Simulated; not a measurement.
## Band-structure calculation of TaN

- system: TaN (2 atoms in the cell)
- method: DFT r2SCAN, scalar-relativistic, plane waves, PAW, no spin polarisation

The structure derives from an entry of the Crystallography Open Database. Figures and captions count atoms from 1; the log counts them from 0 in places.

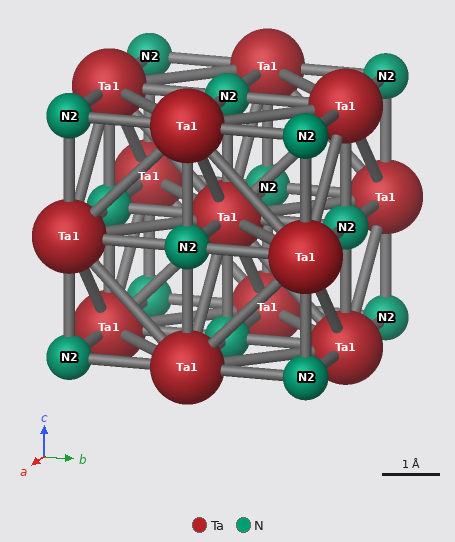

*The structure as given in the input (ball-and-stick view of the cell 4 times as large as that of the calculation, set on its symmetry axes, seen slightly off an axis; atoms are numbered from 1 in the order of the input). An atom can appear more than once, as a periodic image.*

Near neighbours in the periodic cell (some may lie outside the picture): Ta has 6 N at 2.21 Å and 12 Ta at 3.12 Å; N has 6 Ta at 2.21 Å.

### Summary

| quantity | value |
| --- | --- |
| outcome | converged |
| space group (tolerance 0.01 Å) | Fm-3m (225) |
| electrons treated | 18 |
| free energy | −10331.0494 eV |
| Fermi energy | 21.457 eV |
| gap on the k-point mesh | none (metallic) |
| pressure | −4.81 GPa |
| largest force (length of the vector) | under 0.001 eV/Å |
| hardware | 1 thread of Arm Neoverse V2, 24 GiB of memory available, shared host |
| wall time | 24 s |
| peak memory | 0.4 GiB |

Spin–orbit coupling is left out, which matters for Ta.

### Input
```yaml
crystal:
  lattice:
    - [0.0, 2.2086347751, 2.2086347751]
    - [2.2086347751, 0.0, 2.2086347751]
    - [2.2086347751, 2.2086347751, 0.0]
  atoms:
    - { symbol: Ta, position: [0.5, 0.5, 0.5] }
    - { symbol: "N", position: [0.0, 0.0, 0.0] }
basis:
  ecutwfc: 500
kpoints:
  mp_grid: { grid: [16, 16, 16] }
  band_path:
    path:
      - [[0.0, 0.0, 0.0], [0.5, 0.0, 0.5], [0.625, 0.25, 0.625]]
      - [[0.375, 0.375, 0.75], [0.0, 0.0, 0.0], [0.5, 0.5, 0.5], [0.5, 0.25, 0.75], [0.5, 0.0, 0.5]]
    npoints: 14
hamiltonian:
  xc: r2scan
scf:
  occupations: { method: gaussian, width: 0.1 }
  n_extra_bands: 6
output:
  forces: true
  stress: true
  eigenvalues: true
  populations: true
  dos: { projected: true, de: 0.02, nscf_kmesh: { grid: [24, 24, 24] } }
  bader: true
  write_density: true
  write_potential: true
  elf: true
  volumetric_format: npy
```

Launched with:
```bash
dft run input.yaml --threads 1 --pin off --max-ram 2560MiB --backend cpu --events-out ev --progress --plain --runs-dir out
```

### Output
```
scf.n_extra_bands = 6 over 9 filled bands (N_el = 18.0): the run solves 15 bands
Engine: dft, aarch64-unknown-linux-gnu
Pseudopotentials: kind: paw
Pseudopotential: Ta, paw, valence charge 13, recommended cutoff 500 eV (meta_gga), Ta.paw
Pseudopotential: N, paw, valence charge 5, recommended cutoff 500 eV (meta_gga), N.paw
Functional definition: r2SCAN
  parameter k0 = 0.174
  parameter k1 = 0.065
  parameter a1 = 4.9479
  exchange = r2scan_x(k0 = k0, k1 = k1, a1 = a1)
  correlation = r2scan_c
Crystal: 2 atoms, lattice volume = 21.548 Å³
Basis set: ecut = 500 eV, 537 PW (Γ), exchange–correlation on 96×96×96 points (64 copies of the dense FFT grid, shifted against one another)
Bands: 15, of which v1, the nominal top of the filled ones, is band 9 counted from 1 (8 counted from 0)
Symmetry: 48 space group operations
Space group: Fm-3m (ITA 225), of the structure as read, at distance tolerance 2.8e-5 Å
k-points: 145 of 4096
Non-local potential: Ta, projectors of the file, l = 0: 3, l = 1: 2, l = 2: 2, l = 3: 1
Non-local potential: N, projectors of the file, l = 0: 2, l = 1: 2, l = 2: 1
PAW form: soft (Blöchl's): semilocal exchange-correlation on the pseudo side does not see the compensation charge
PAW frozen core: Ta, regenerated for the run's functional (the file was generated under x = pbe(κ = 0.804, μ = 0.2195149727645171), c = pbe(β = 0.06672455060314922))
PAW frozen core: N, regenerated for the run's functional (the file was generated under x = pbe(κ = 0.804, μ = 0.2195149727645171), c = pbe(β = 0.06672455060314922))
PAW one-centre angular grid: Ta, 590 points (default); XC on 160 Gauss nodes
PAW one-centre angular grid: N, 302 points (default); XC on 160 Gauss nodes
Initial density: superposition of atomic densities (neutral atoms: chi_scale 0, normalization atom), corrected by the library's trained network
Initial wavefunctions: pseudopotential atomic-orbital guess
Functional: x = r2scan, c = r2scan; τ floored in thin density (d = 2e-4 eV/Å³)
SCF iter   1: F=—  HF=-10330.979519 eV  |F-HF|=—  |Δ(HF+E_count)|=         —  Δρ=7.39e-3  dr2=4.00e-3  dr2_τ=1.27e-1  ethr=1.77e-3  ⟨swp⟩=5.9  Hψ=12332  notcnv=0  defer=1
preconditioner: auto → none  [metal: Δε(μ)=0.010 eV  Ē_g=13.752 eV  σ=0.100 eV  W_gap=0.05  n_scr=8 (ndim 8)  ℏωp=25.3 eV  f_vac=0.000  D(μ)=1.13/eV (n_scr^D=14)  sad-step TF]
SCF iter   2: F=—  HF=-10331.048597 eV  |F-HF|=—  |Δ(HF+E_count)|=   6.91e-2  Δρ=6.26e-3  dr2=5.45e-3  dr2_τ=2.99e-4  ethr=2.22e-5  ⟨swp⟩=2.0  Hψ=5180  notcnv=0  defer=185
SCF iter   3: F=—  HF=-10331.049180 eV  |F-HF|=—  |Δ(HF+E_count)|=   5.84e-4  Δρ=3.84e-3  dr2=1.29e-3  dr2_τ=3.62e-4  ethr=2.22e-5  ⟨swp⟩=2.0  Hψ=2698  notcnv=0  defer=185
SCF iter   4: F=—  HF=-10331.049735 eV  |F-HF|=—  |Δ(HF+E_count)|=   5.55e-4  Δρ=2.49e-3  dr2=1.39e-3  dr2_τ=1.03e-4  ethr=7.14e-6  ⟨swp⟩=2.8  Hψ=3515  notcnv=0  defer=185
SCF iter   5: F=—  HF=-10331.049419 eV  |F-HF|=—  |Δ(HF+E_count)|=   3.16e-4  Δρ=3.56e-4  dr2=2.82e-5  dr2_τ=1.70e-6  ethr=7.14e-6  ⟨swp⟩=2.0  Hψ=2615  notcnv=0  defer=185
SCF iter   6: F=—  HF=-10331.049425 eV  |F-HF|=—  |Δ(HF+E_count)|=   6.01e-6  Δρ=2.03e-4  dr2=1.03e-5  dr2_τ=4.79e-7  ethr=1.57e-7  ⟨swp⟩=2.3  Hψ=2646  notcnv=0  defer=185
SCF iter   7: F=—  HF=-10331.049425 eV  |F-HF|=—  |Δ(HF+E_count)|=   8.99e-8  Δρ=7.90e-5  dr2=1.50e-6  dr2_τ=7.48e-8  ethr=5.70e-8  ⟨swp⟩=2.2  Hψ=2633  notcnv=0  defer=185
SCF iter   8: F=-10331.049425 eV  HF=-10331.049425 eV  |F-HF|=4.21e-8  |Δ(HF+E_count)|=   3.60e-8  Δρ=2.03e-5  dr2=9.31e-8  dr2_τ=4.71e-9  ethr=5.56e-10  ⟨swp⟩=10.7  Hψ=14122  notcnv=0
SCF 1 converged in 8 iterations: F = -10331.049425 eV  dr2 = 9.31e-8
  greatest PAW one-centre occupation: 0.998 electrons in one spin orbital (limit 2), on the Ta atom at site 0 (counted from 0), in its partial waves of l = 0
NSCF: frozen V_eff on 86 k-points
NSCF: frozen V_eff on 413 k-points
SCF converged after 8 iterations
Free energy (F): -10331.049425 eV
Harris-Foulkes:  -10331.049425 eV  (|F-HF|=4.21e-8)
Internal energy: -10331.043849 eV  (E = F + TS)
E sigma→0 (E₀):  -10331.046637 eV
Entropy (-TS):   -0.005576 eV (-2.788 meV/atom)
Fermi energy:    21.457000 eV
--- Per-component energies (eV) ---
  E_band       = -64.964981
  E_kinetic    = 502.057774
  E_local      = -593.314743  (includes V_loc(G=0)·N_el)
  E_nonlocal   = 59.487633
  E_hartree    = 199.814455
  E_xc         = -265.514178
  E_vxc        = -308.301724  (∫ρ·V_xc dr)
  E_paw        = -8552.125764  (= ΣΔE_a)
  E_vpaw       = -140.460428  (= ΣTr[D̂ρ^β])
  E_aug_tail   = 0.000057  (compensation charges beyond the density's cutoff)
  E_vtau       = 15.940385  (kinetic-family band-sum trace: ∫τ·v_τ [+ j·A + Jᵃ·Aᵃ] dr)
  E_ewald      = -1680.663238
  E_core_change = -0.785845  (= ΣΔE_core)
  E_smearing   = -0.005576  (= −TS)
  E_closure    = 0.000000  (closes the sum)
  Σ components = -10331.049425   (vs F -10331.049425, Δ=0.00e0)
--- Forces (eV/Å), atoms counted from 1 ---
  atom   1  Ta     0.00000000    -0.00000000    -0.00000000
  atom   2  N     -0.00000000     0.00000000    -0.00000000
  max |Σ_I F_I| component: 3.72e-29 eV/Å
--- Stress (GPa, compression-positive) ---
       -4.810670       0.000000       0.000000
        0.000000      -4.810670       0.000000
        0.000000      -0.000000      -4.810670
  P = ⅓ Tr σ = -4.8107 GPa (-48.107 kbar)
--- Band table (eV; the first three rows and the last of 145) ---
  k-point 0: bands = ["-50.0445", "-15.6371", "-15.6371", "-15.6371", "1.5864", "17.3530", "17.3530", "17.3530", "19.3438", "19.3438", "19.3438", "21.6382", "21.6382", "23.1052", "31.1544"]
  k-point 1: bands = ["-50.0424", "-15.6714", "-15.6401", "-15.6401", "1.6785", "16.8542", "17.0283", "17.0283", "19.4992", "19.4992", "19.5573", "22.0186", "22.0186", "23.4054", "31.4454"]
  k-point 2: bands = ["-50.0363", "-15.7680", "-15.6487", "-15.6487", "1.9448", "15.8110", "16.3348", "16.3348", "19.8709", "19.8709", "19.8951", "22.9620", "22.9620", "24.1746", "32.2482"]
  k-point 144: bands = ["-49.9695", "-16.1298", "-16.1298", "-15.9393", "3.4302", "13.7110", "14.3315", "14.3315", "21.2597", "21.2597", "24.9588", "25.5675", "26.2007", "31.9358", "33.7729"]
--- Löwdin populations: 2 sites ---
  site symbol       q [e]
     0     Ta     12.1586
     1      N      5.7649
  spilling = 0.004250 (of n_electrons = 18.000000)
--- Bader charges: 2 sites ---
  site symbol  charge [e]  shift [e]
     0     Ta      1.9463     0.0007
     1      N     -1.9463     0.0007
  estimated error of the sums over rays = 4.1e-4 e
```

### File bader_charges.tsv
```
# site	symbol	x_ang	y_ang	z_ang	partial_charge_e	electrons	volume_ang3	relative_density_drop	shared_charge_e	partial_wave_shift_e
# quadrature_error_electrons = 4.1e-4
0	Ta	2.2086	2.2086	2.2086	1.94628	71.05372	11.06	-	1.94628	0.00069
1	N	0.0000	0.0000	0.0000	-1.94628	8.94628	10.49	-	-1.94628	0.00069
```

### File populations.tsv
```
# site	symbol	l	j	q
# orbitals = lowdin
# n_electrons = 18.000000
# spilling = 0.004250
0	Ta	0_5S	-	1.955313
0	Ta	0_6S	-	0.463535
0	Ta	1_5P	-	5.985853
0	Ta	2_5D	-	3.753939
1	N	0_2S	-	1.484173
1	N	1_2P	-	4.280679
```

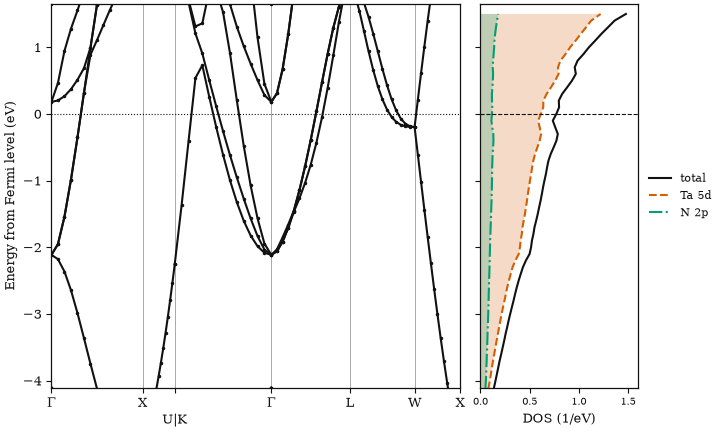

*Band structure along Γ–X–U|K–Γ–L–W–X and density of states (projected on Löwdin-orthogonalised atomic shells), with energies from the Fermi level.*

Bands cross the Fermi level: a metal at this level of theory.

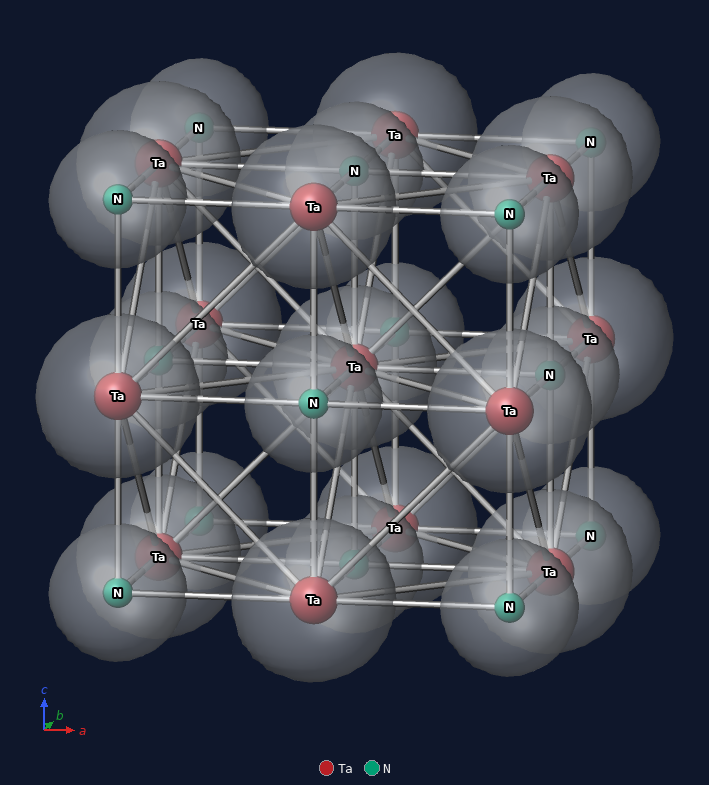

*Isosurface of the valence electron density at 1 e/Å³ (grey), seen slightly off an axis. Sticks mark near contacts. The outline is the cell set on symmetry axes.*

At this value the density breaks into separate islands; it holds about 65 % of the electrons treated as valence (semicore included). It is pinched off along the Ta–N (2.21 Å) and Ta–Ta (3.12 Å) contacts. On the grid the lowest density along these lines, outside the cores, is 0.52 e/Å³ (Ta–N, 2.21 Å) and 0.23 e/Å³ (Ta–Ta, 3.12 Å). In a PAW calculation such maps are meaningful between the atoms, not at the nuclei.

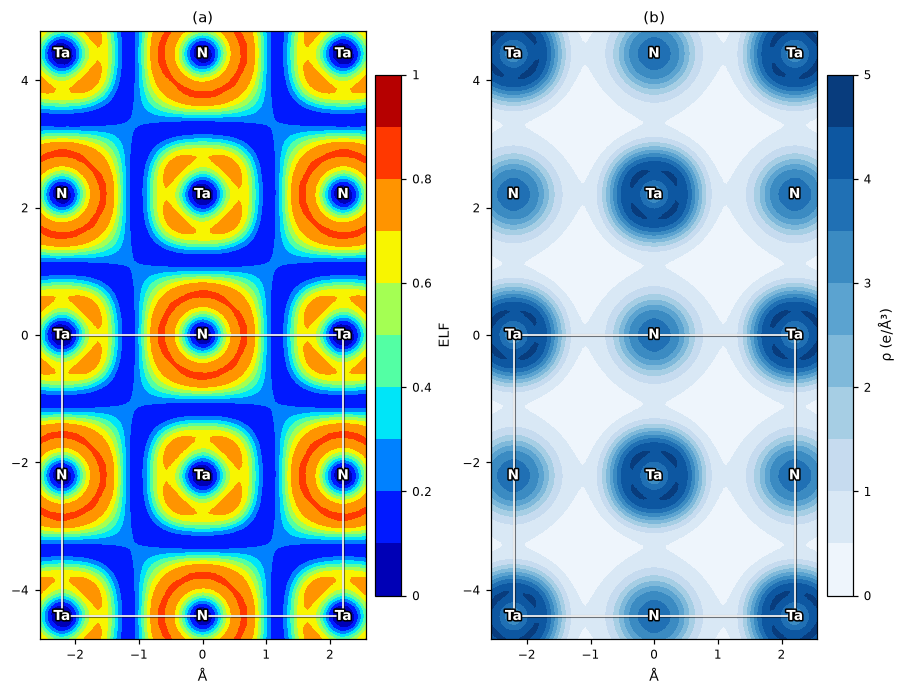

*(a) ELF; (b) valence charge density (pseudo) on the (100) plane of the conventional cell.*

Atoms in the plane: Ta and N. Ta–N (2.21 Å): ρ at the midpoint is about 0.52 e/Å³; the ELF is about 0.15 at the midpoint (a polar contact without a shared pair, in a metal). Ta–Ta (3.12 Å): ρ at the midpoint is about 0.23 e/Å³; the ELF is about 0.20 at the midpoint (no localised pair between them). Away from the nuclei the density in this plane falls to 0.23 e/Å³ at its lowest. The strong features right at Ta lie inside the PAW spheres (semicore, d or f shells) and say nothing about bonding.

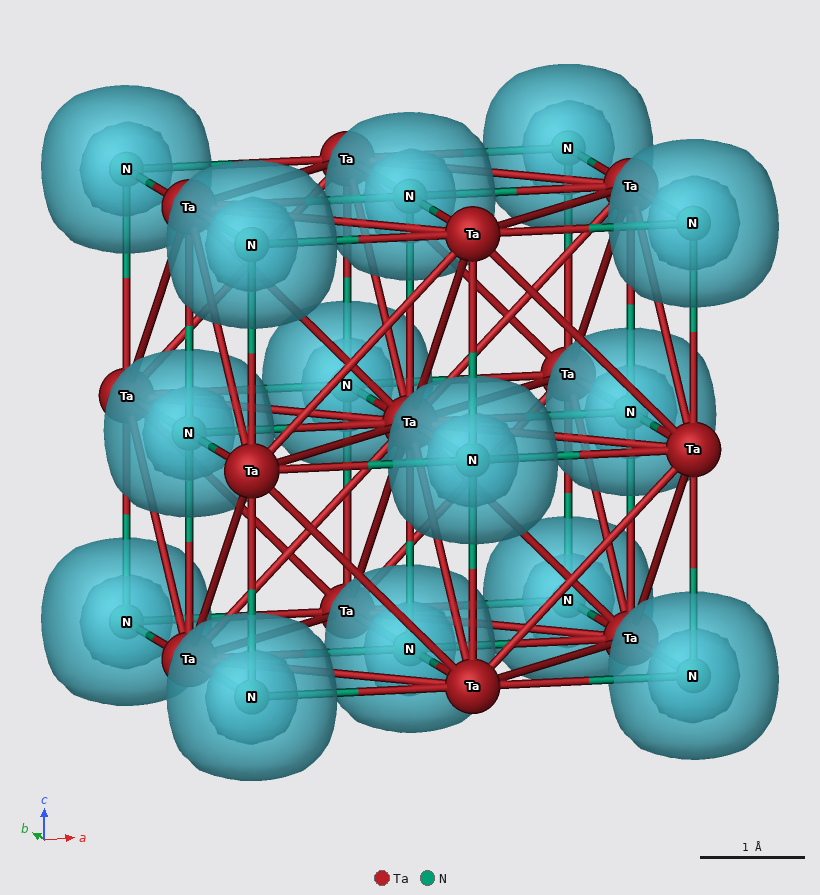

*Isosurface of the ELF at 0.7 (cyan), seen slightly off an axis. Only the valence region is drawn (cores and ρ < 0.01 e/Å³ removed). Sticks mark near contacts. The outline is the cell set on symmetry axes.*

Values along some short contacts: Ta–N (2.21 Å): the ELF is about 0.15 at the midpoint; no shared pair; the contact is polar. Ta–Ta (3.12 Å): the ELF is about 0.20 at the midpoint; no shared electron pair.
